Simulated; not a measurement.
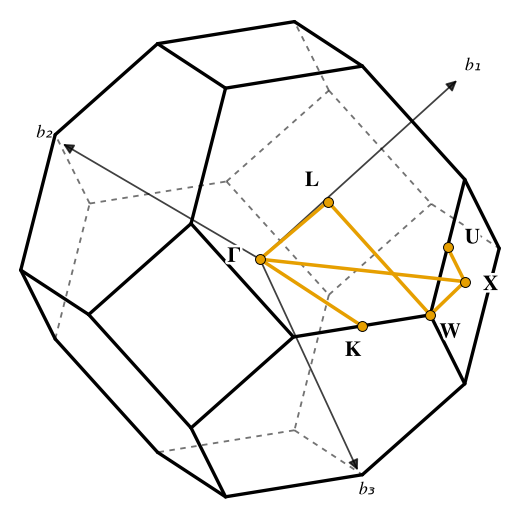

Crystal: BaS, the input geometry of an electronic-structure calculation (not necessarily at equilibrium); the starting structure was generated, so it need not be a known form of this composition. The first Brillouin zone and its special points. Symmetry computed with spglib at a tolerance of 0.002 Å; standard conventional cell.

Space group No. 216, F-43m; a = 7.032 Å, b = 7.032 Å, c = 7.032 Å, α = 90.00°, β = 90.00°, γ = 90.00°.

Labels and path follow the convention of Hinuma et al. (2017), as computed by seekpath; the arrows show the directions of the reciprocal primitive vectors b₁, b₂, b₃, in which coordinates are given; lengths include the factor 2π.

Q: List the special points with their coordinates and distances from Γ.

A:
```csv
point,k₁,k₂,k₃,length of k (1/Å)
Γ,0,0,0,0.000
X,1/2,0,1/2,0.893
L,1/2,1/2,1/2,0.774
W,1/2,1/4,3/4,0.999
K,3/8,3/8,3/4,0.948
U,5/8,1/4,5/8,0.948
```

Q: What is the zone's volume?

A: (2π)³ over the primitive cell's volume of 86.94 Å³: 2.85 Å⁻³.

Cost: the run behind this (2 atoms in its input) took 7.8 s of wall time on one thread of AMD EPYC 9R45 (Zen 5), with a peak memory of 0.35 GiB. The host was shared with other jobs. The program was a development build.
